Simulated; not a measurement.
Ti12H2N13: geometry relaxation (part 3 of 4)

Ti12H2N13 (slab, 27 atoms in the cell); DFT PBE+D3(BJ), scalar-relativistic, plane waves, PAW, spin-polarised; cutoff 420 eV, 3×3×1 k-mesh, Gaussian smearing of 0.1 eV, collinear spins. The structure derives from an entry of the Crystallography Open Database. The input holds or restrains some coordinates. It belongs to a series of runs on one base structure; here: 1 NH2 a cell, anchor, over a hollow N-N site.

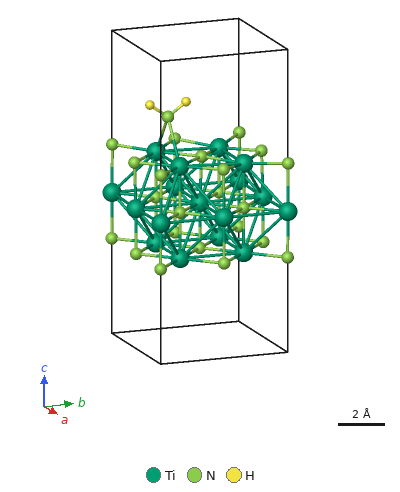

The geometry at step 2 of the log (ball-and-stick view of the cell of the calculation, with the vacuum cut short, seen slightly off an axis).

**Output, continued**
```
  k-point 0 ↑: bands = ["-54.9735", "-54.9320", "-54.9281", "-54.8896", "-54.8451", "-54.8078", "-54.7912", "-54.7500", "-54.6128", "-54.5850", "-54.5546", "-54.5181", "-31.4875", "-31.4777", "-31.4542", "-31.4512", "-31.4019", "-31.3695", "-31.3591", "-31.3474", "-31.3405", "-31.3238", "-31.2980", "-31.2734", "-31.2422", "-31.2381", "-31.2289", "-31.2065", "-31.0332", "-31.0240", "-31.0192", "-31.0177", "-30.9957", "-30.9823", "-30.9799", "-30.9739", "-30.9358", "-30.9095", "-30.8935", "-30.8857", "-30.8749", "-30.8523", "-30.7864", "-30.7735", "-30.7575", "-30.7450", "-30.7347", "-30.7163", "-13.9191", "-13.6039", "-12.8608", "-12.6694", "-12.4060", "-12.2273", "-12.2263", "-12.1629", "-11.7822", "-11.5302", "-11.5130", "-11.0982", "-11.0919", "-4.9493", "-4.7430", "-4.5979", "-4.5325", "-4.4909", "-3.7610", "-3.6237", "-2.9995", "-2.8983", "-2.8352", "-2.7113", "-2.6590", "-2.6563", "-2.3966", "-2.3357", "-2.1537", "-2.1364", "-1.9698", "-1.9153", "-1.9116", "-1.8986", "-1.8662", "-1.8341", "-1.8093", "-1.7310", "-1.3336", "-1.2180", "-0.8138", "-0.7147", "-0.6893", "-0.4744", "-0.4711", "-0.2017", "0.0842", "0.2171", "0.3543", "0.3798", "0.5704", "0.9583", "1.0319", "1.0894", "1.1145", "1.5589", "2.1615", "2.8736", "3.1436", "3.1543", "3.2955", "3.4564", "3.7656", "3.9109", "3.9374", "4.0100", "4.0110", "4.1908", "4.1980", "4.3571", "4.4217", "4.4337", "4.4710", "4.4987", "4.5080", "4.5798", "4.6003", "4.6501", "4.7115", "4.7234", "4.7993", "5.0209", "5.0318", "5.0997", "5.1863"]
  k-point 1 ↑: bands = ["-54.9719", "-54.9309", "-54.9243", "-54.8868", "-54.8490", "-54.8107", "-54.7928", "-54.7511", "-54.6074", "-54.5905", "-54.5476", "-54.5253", "-31.4424", "-31.4400", "-31.4181", "-31.3903", "-31.3796", "-31.3632", "-31.3600", "-31.3334", "-31.3180", "-31.2849", "-31.2722", "-31.2644", "-31.2581", "-31.2427", "-31.2145", "-31.1964", "-31.1095", "-31.0852", "-31.0553", "-31.0307", "-31.0040", "-30.9920", "-30.9795", "-30.9564", "-30.9489", "-30.9259", "-30.9177", "-30.8834", "-30.8653", "-30.8467", "-30.8348", "-30.7902", "-30.7677", "-30.7642", "-30.7495", "-30.7288", "-13.7025", "-13.4695", "-12.7312", "-12.7066", "-12.3899", "-12.3895", "-12.1811", "-12.0095", "-11.8021", "-11.6853", "-11.6270", "-11.4442", "-11.2522", "-4.8981", "-4.3081", "-4.0430", "-4.0185", "-3.8627", "-3.3536", "-3.3410", "-3.1029", "-3.0514", "-2.9818", "-2.8951", "-2.6694", "-2.3829", "-2.3727", "-2.2949", "-2.1887", "-2.1583", "-2.0452", "-1.9148", "-1.8142", "-1.7282", "-1.6575", "-1.6251", "-1.6231", "-1.4572", "-1.3994", "-1.3620", "-1.3526", "-1.2114", "-1.2064", "-1.0998", "-0.9688", "-0.8120", "-0.6311", "-0.5358", "-0.5248", "-0.1358", "0.0764", "0.3576", "1.5812", "1.7298", "2.2284", "2.4350", "2.7748", "2.9642", "3.1617", "3.1844", "3.3015", "3.3273", "3.4816", "3.5219", "3.5988", "3.6875", "3.7854", "3.9281", "4.0614", "4.2683", "4.2761", "4.4164", "4.4270", "4.4854", "4.5668", "4.5793", "4.7458", "4.8107", "4.8712", "4.9023", "4.9497", "5.0515", "5.1116", "5.1722", "5.2472"]
  k-point 2 ↑: bands = ["-54.9664", "-54.9392", "-54.9185", "-54.8993", "-54.8358", "-54.8172", "-54.7812", "-54.7604", "-54.6106", "-54.5811", "-54.5566", "-54.5220", "-31.4520", "-31.4304", "-31.4132", "-31.4012", "-31.3739", "-31.3506", "-31.3485", "-31.3382", "-31.3377", "-31.3195", "-31.2912", "-31.2762", "-31.2420", "-31.2395", "-31.1855", "-31.1503", "-31.1173", "-31.0892", "-31.0371", "-31.0037", "-30.9901", "-30.9880", "-30.9850", "-30.9691", "-30.9573", "-30.9446", "-30.9379", "-30.9124", "-30.8596", "-30.8267", "-30.8178", "-30.8117", "-30.7810", "-30.7620", "-30.7580", "-30.7163", "-13.7065", "-13.4670", "-12.7345", "-12.7031", "-12.3949", "-12.3840", "-12.1399", "-12.0206", "-11.8011", "-11.7221", "-11.5836", "-11.4900", "-11.2416", "-4.8641", "-4.2620", "-4.1207", "-4.0374", "-3.8214", "-3.4797", "-3.3679", "-3.1097", "-3.0430", "-2.8836", "-2.7888", "-2.6638", "-2.4321", "-2.2931", "-2.2809", "-2.2308", "-2.1092", "-2.0969", "-1.9168", "-1.7493", "-1.7444", "-1.6929", "-1.6914", "-1.5580", "-1.5388", "-1.4048", "-1.3630", "-1.2663", "-1.2159", "-1.2098", "-1.0598", "-0.9410", "-0.9029", "-0.7209", "-0.4998", "-0.3404", "-0.1184", "-0.0568", "0.0749", "1.6785", "1.8173", "2.1921", "2.3936", "2.8316", "2.9003", "3.1577", "3.1787", "3.2978", "3.4706", "3.5059", "3.5765", "3.5878", "3.6270", "3.7426", "3.8851", "4.0173", "4.2218", "4.2376", "4.3966", "4.4824", "4.5036", "4.5196", "4.5552", "4.7383", "4.8145", "4.8580", "4.8953", "5.0177", "5.0605", "5.1859", "5.1959", "5.2328"]
  k-point 4 ↓: bands = ["-54.9650", "-54.9379", "-54.9149", "-54.8962", "-54.8395", "-54.8203", "-54.7827", "-54.7615", "-54.6045", "-54.5873", "-54.5504", "-54.5284", "-31.4170", "-31.4051", "-31.3792", "-31.3633", "-31.3503", "-31.3375", "-31.3188", "-31.2934", "-31.2788", "-31.2735", "-31.2575", "-31.2534", "-31.2511", "-31.2365", "-31.2052", "-31.1743", "-31.1192", "-31.0966", "-31.0827", "-31.0739", "-31.0619", "-31.0338", "-31.0108", "-30.9958", "-30.9618", "-30.9324", "-30.9284", "-30.9175", "-30.8530", "-30.8376", "-30.8170", "-30.8164", "-30.8026", "-30.7886", "-30.7604", "-30.7522", "-13.6597", "-13.2517", "-12.7148", "-12.7073", "-12.6899", "-12.2030", "-12.0174", "-11.9421", "-11.8336", "-11.8272", "-11.6090", "-11.4988", "-11.4268", "-4.8860", "-3.8863", "-3.8292", "-3.7134", "-3.6798", "-3.6231", "-3.2718", "-3.1741", "-3.0711", "-2.9160", "-2.8523", "-2.7218", "-2.5551", "-2.2825", "-2.2758", "-2.2109", "-2.1671", "-2.0708", "-1.9985", "-1.9128", "-1.8285", "-1.7650", "-1.7027", "-1.6683", "-1.6250", "-1.5561", "-1.4887", "-1.4033", "-1.2511", "-1.0882", "-1.0183", "-1.0030", "-0.9489", "-0.8997", "-0.7364", "-0.5756", "-0.3126", "0.0912", "0.3263", "1.6126", "2.3570", "2.3969", "2.4756", "2.7267", "3.1047", "3.3168", "3.4027", "3.5304", "3.6652", "3.7330", "3.7579", "3.9211", "3.9741", "3.9887", "4.0396", "4.1297", "4.1811", "4.2359", "4.3415", "4.4099", "4.4552", "4.5308", "4.5421", "4.6582", "4.7517", "4.7768", "4.8281", "4.8706", "4.9188", "4.9840", "5.0249", "5.0556"]
--- Relaxed structure (7 steps of the walk, 7 accepted, 0 SCFs on fresh bases) ---
  F+E_penalty+E_count = -35063.85886701 eV   max|allowed force component| = 1.551e-2 eV/Å
  atoms:
    - { symbol: Ti, position: [0.25, 0.25, 0.3505777435] }
    - { symbol: Ti, position: [0.25, 0.75, 0.3505777435] }
    - { symbol: Ti, position: [0.75, 0.25, 0.3505777435] }
    - { symbol: Ti, position: [0.75, 0.75, 0.3505777435] }
    - { symbol: N, position: [0.5, 0.5, 0.3505777435] }
    - { symbol: N, position: [0.5, 0.0, 0.3505777435] }
    - { symbol: N, position: [0.0, 0.5, 0.3505777435] }
    - { symbol: N, position: [0.0, 0.0, 0.3505777435] }
    - { symbol: Ti, position: [0.499995195756085, 0.4950937220728581, 0.44064539264769687] }
    - { symbol: Ti, position: [0.500004804243915, 0.004906277927141918, 0.44064539264769687] }
    - { symbol: Ti, position: [-2.044837746308805e-7, 0.4915513613444625, 0.4416161397097101] }
    - { symbol: Ti, position: [2.0448377463146838e-7, 0.008448638655537478, 0.4416161397097101] }
    - { symbol: N, position: [0.751552256996158, 0.7499989573100544, 0.4396370781856812] }
    - { symbol: N, position: [0.7501504576564835, 0.25000079281436494, 0.44163619919828095] }
    - { symbol: N, position: [0.24844774300384212, 0.7500010426899456, 0.4396370781856812] }
    - { symbol: N, position: [0.24984954234351664, 0.2499992071856351, 0.44163619919828095] }
    - { symbol: Ti, position: [0.7533513057134607, 0.7500068514728533, 0.5269223102315643] }
    - { symbol: Ti, position: [0.7377612386544107, 0.25001295841478655, 0.5361456938743364] }
    - { symbol: Ti, position: [0.2466486942865393, 0.7499931485271466, 0.5269223102315643] }
    - { symbol: Ti, position: [0.2622387613455894, 0.24998704158521348, 0.5361456938743364] }
    - { symbol: N, position: [3.5918100519386296e-6, -0.00015493368959129214, 0.5373459310959593] }
    - { symbol: N, position: [-3.591810051937673e-6, 0.5001549336895914, 0.5373459310959593] }
    - { symbol: N, position: [0.5000080766225123, -0.013182539124662244, 0.5300815421285838] }
    - { symbol: N, position: [0.49999192337748766, 0.5131825391246624, 0.5300815421285838] }
    - { symbol: N, position: [0.5, 0.25, 0.6138276203988605] }
    - { symbol: H, position: [0.4998366657371452, 0.1111917688351607, 0.6403559667840124] }
    - { symbol: H, position: [0.5001633342628549, 0.38880823116483926, 0.6403559667840124] }
--- Löwdin populations: 27 sites ---
  site symbol       q [e]    m [muB]
     0     Ti     11.1235     0.0000
     1     Ti     11.1050    -0.0000
     2     Ti     11.1235     0.0000
     3     Ti     11.1050    -0.0000
     4      N      5.8285    -0.0000
     5      N      5.8285    -0.0000
     6      N      5.8261    -0.0000
     7      N      5.8261    -0.0000
     8     Ti     11.1883    -0.0000
     9     Ti     11.1883    -0.0000
    10     Ti     11.2015     0.0000
    11     Ti     11.2015     0.0000
    12      N      5.7182     0.0000
    13      N      5.7248    -0.0000
    14      N      5.7182     0.0000
    15      N      5.7248    -0.0000
    16     Ti     11.0877     0.0000
    17     Ti     11.0214     0.0000
    18     Ti     11.0877     0.0000
    19     Ti     11.0214     0.0000
    20      N      5.8360     0.0000
    21      N      5.8360     0.0000
    22      N      5.7644    -0.0000
    23      N      5.7644    -0.0000
    24      N      5.8109     0.0000
    25      H      0.7218    -0.0000
    26      H      0.7218    -0.0000
  spilling = 0.004243 (of n_electrons = 211.000000)
```

**Trajectory as extended XYZ (Å, eV, eV/Å), 7 frames, from step=1 to step=7**
```
27
Lattice="5.9476 0.0000 0.0000 0.0000 5.9476 0.0000 0.0000 0.0000 22.8195" Properties=species:S:1:pos:R:3:forces:R:3 step=1 energy=-35062.76500
Ti    1.4869    1.4869    8.0000    0.1178  -0.0001   1.5522
Ti    1.4869    4.4607    8.0000    0.0304  -0.0002   1.7151
Ti    4.4607    1.4869    8.0000   -0.1178   0.0001   1.5522
Ti    4.4607    4.4607    8.0000   -0.0304   0.0002   1.7151
N     2.9738    2.9738    8.0000   -0.0093   0.0080  -1.6849
N     2.9738    0.0000    8.0000    0.0093  -0.0080  -1.6849
N     0.0000    2.9738    8.0000    0.0018   0.0030  -1.7226
N     0.0000    0.0000    8.0000   -0.0018  -0.0030  -1.7226
Ti    2.9738    2.9738   10.0616    0.0101   0.1051   0.0842
Ti    2.9738    0.0000   10.0616   -0.0101  -0.1051   0.0842
Ti    0.0000    2.9738   10.0616    0.0097  -0.1437  -0.0535
Ti    0.0000    0.0000   10.0616   -0.0097   0.1437  -0.0535
N     4.4607    4.4607   10.0367   -0.0144   0.0041  -0.0075
N     4.4607    1.4869   10.0367    0.0607  -0.0124  -0.3082
N     1.4869    4.4607   10.0367    0.0144  -0.0041  -0.0075
N     1.4869    1.4869   10.0367   -0.0607   0.0124  -0.3082
Ti    4.4607    4.4607   12.0440   -0.2579   0.0018   0.2634
Ti    4.4607    1.4869   12.0440   -1.0378   0.1234   2.4820
Ti    1.4869    4.4607   12.0440    0.2579  -0.0018   0.2634
Ti    1.4869    1.4869   12.0440    1.0378  -0.1234   2.4820
N     0.0000    0.0000   12.2351   -0.0045  -0.1209  -0.3319
N     0.0000    2.9738   12.2351    0.0045   0.1209  -0.3319
N     2.9738    0.0000   12.2351    0.0814  -1.6504  -2.4213
N     2.9738    2.9738   12.2351   -0.0814   1.6504  -2.4213
N     2.9738    1.4869   13.9551    0.0000   0.0000   0.5347
H     3.1481    0.6912   14.5689   -0.2377  -0.3628   0.1651
H     2.7995    2.2827   14.5689    0.2377   0.3628   0.1651
27
Lattice="5.9476 0.0000 0.0000 0.0000 5.9476 0.0000 0.0000 0.0000 22.8195" Properties=species:S:1:pos:R:3:forces:R:3 step=2 energy=-35063.67447
Ti    1.4869    1.4869    8.0000    0.0517  -0.0003   1.5328
Ti    1.4869    4.4607    8.0000   -0.0712  -0.0016   1.4759
Ti    4.4607    1.4869    8.0000   -0.0517   0.0003   1.5328
Ti    4.4607    4.4607    8.0000    0.0712   0.0016   1.4759
N     2.9738    2.9738    8.0000   -0.0033  -0.0153  -1.7988
N     2.9738    0.0000    8.0000    0.0033   0.0153  -1.7988
N     0.0000    2.9738    8.0000    0.0021  -0.0690  -1.5894
N     0.0000    0.0000    8.0000   -0.0021   0.0690  -1.5894
Ti    2.9737    2.9847   10.0358   -0.0061  -0.1350   0.4060
Ti    2.9740   -0.0109   10.0358    0.0061   0.1350   0.4060
Ti    0.0006    2.9609   10.0641    0.0013  -0.2862   0.0255
Ti   -0.0006    0.0129   10.0641   -0.0013   0.2862   0.0255
N     4.4710    4.4604   10.0280   -0.0048  -0.0015   0.0132
N     4.4518    1.4872   10.0704    0.1189   0.0035  -0.2895
N     1.4766    4.4610   10.0280    0.0048   0.0015   0.0132
N     1.4959    1.4867   10.0704   -0.1189  -0.0035  -0.2895
Ti    4.4952    4.4579   12.0296   -0.4061   0.0471   0.0074
Ti    4.3997    1.4923   12.1403   -0.2019  -0.0645   1.1301
Ti    1.4524    4.4635   12.0296    0.4061  -0.0471   0.0074
Ti    1.5480    1.4815   12.1403    0.2019   0.0645   1.1301
N    -0.0032    0.0267   12.2319    0.0471  -0.3677  -0.0387
N     0.0032    2.9471   12.2319   -0.0471   0.3677  -0.0387
N     2.9792   -0.0846   12.1185   -0.0705   0.0693  -0.6067
N     2.9685    3.0585   12.1185    0.0705  -0.0693  -0.6067
N     2.9738    1.4869   14.0368    0.0000   0.0000   0.0882
H     2.9723    0.6427   14.6456    0.0102   0.5866  -0.3123
H     2.9754    2.3312   14.6456   -0.0102  -0.5866  -0.3123
27
Lattice="5.9476 0.0000 0.0000 0.0000 5.9476 0.0000 0.0000 0.0000 22.8195" Properties=species:S:1:pos:R:3:forces:R:3 step=3 energy=-35063.82978
Ti    1.4869    1.4869    8.0000    0.0552  -0.0001   1.5458
Ti    1.4869    4.4607    8.0000   -0.0806  -0.0010   1.5236
Ti    4.4607    1.4869    8.0000   -0.0552   0.0001   1.5458
Ti    4.4607    4.4607    8.0000    0.0806   0.0010   1.5236
N     2.9738    2.9738    8.0000   -0.0003  -0.0336  -1.7162
N     2.9738    0.0000    8.0000    0.0003   0.0336  -1.7162
N     0.0000    2.9738    8.0000   -0.0010  -0.0658  -1.4602
N     0.0000    0.0000    8.0000    0.0010   0.0658  -1.4602
Ti    2.9742    2.9764   10.0448   -0.0015  -0.2205   0.1396
Ti    2.9734   -0.0026   10.0448    0.0015   0.2205   0.1396
Ti    0.0001    2.9501   10.0750   -0.0013  -0.2328   0.0201
Ti   -0.0001    0.0237   10.0750    0.0013   0.2328   0.0201
N     4.4701    4.4611   10.0311    0.0235  -0.0021  -0.0022
N     4.4566    1.4867   10.0888    0.0867   0.0023  -0.2077
N     1.4775    4.4604   10.0311   -0.0235   0.0021  -0.0022
N     1.4910    1.4871   10.0888   -0.0867  -0.0023  -0.2077
Ti    4.4778    4.4618   12.0286    0.0568  -0.0067  -0.0883
Ti    4.3947    1.4883   12.2171   -0.0207   0.0145   0.0193
Ti    1.4699    4.4596   12.0286   -0.0568   0.0067  -0.0883
Ti    1.5530    1.4855   12.2171    0.0207  -0.0145   0.0193
N     0.0012    0.0026   12.2522   -0.0128   0.0142   0.0737
N    -0.0012    2.9712   12.2522    0.0128  -0.0142   0.0737
N     2.9740   -0.0858   12.0806    0.0024   0.1268   0.0959
N     2.9736    3.0596   12.0806   -0.0024  -0.1268   0.0959
N     2.9738    1.4869   13.9730    0.0000   0.0000   0.4701
H     2.9947    0.6496   14.5793   -0.0473   0.3645  -0.1775
H     2.9530    2.3242   14.5793    0.0473  -0.3645  -0.1775
```

Time and hardware: the PBE+D3(BJ) relaxation behind this (27 atoms in its input) took 4.4 min on 8 threads of Arm Neoverse V1, with a peak memory of 4 GiB. Launch command: `dft run input.yaml --threads 8 --pin off --max-ram 20480MiB --backend cpu --events-out ev --progress --plain --runs-dir out`. The host was shared with other jobs. The program was a development build.
